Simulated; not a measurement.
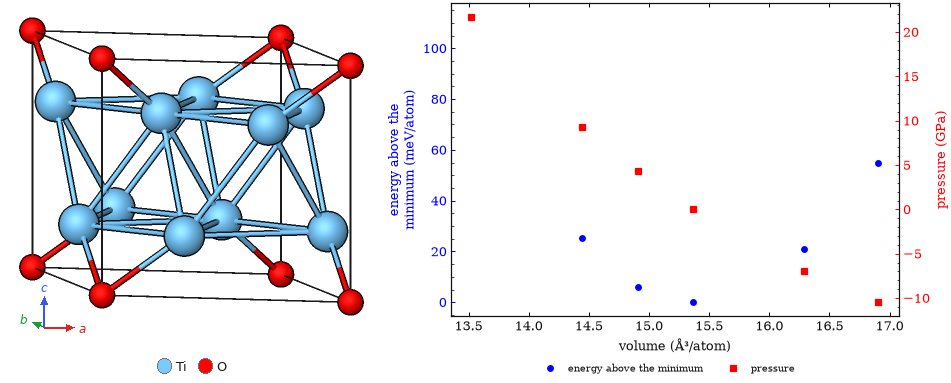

Plotted: energy above the minimum and pressure against volume for Ti₆O, space group P-31m (No. 162). The conventional cell is drawn beside the plot.

Cell as given: a = 5.114 Å, b = 5.114 Å, c = 4.749 Å, α = 90.00°, β = 90.00°, γ = 120.00°; 7 atoms.

Computed with an electronic-structure code: third-order Birch-Murnaghan fit to density functional energies at scaled volumes of the given relaxed cell, shape and atoms relaxed at each volume (as far as symmetry leaves them free); energies count from the fitted minimum; plane waves with PAW datasets, Γ-centred k mesh. Level: PBE, no spin polarisation.

```tsv
setting	value
wave cutoff	420 eV
k mesh	12×12×8
occupations	Gaussian
smearing width	0.1 eV
```

The points at volume 13.985 Å³/atom and 15.829 Å³/atom are left out of the plot. What values does the calculation give there?

| volume (Å³/atom) | energy above the minimum (meV/atom) | pressure (GPa) |
| --- | --- | --- |
| 13.985 | 59.8 | 15.00 |
| 15.829 | 5.5 | −3.71 |

Caveats: no spin polarisation, a magnetic state may lie lower.

Wall-clock times with 7 atoms in the input, where recorded: PBE cell relaxation, 49 s; PBE fixed-volume relaxation (7 runs), 41 to 70 s each. They ran on one thread of AMD EPYC 9R45 (Zen 5). This isn't a like-for-like benchmark. The hosts were shared, and the program was a development build.
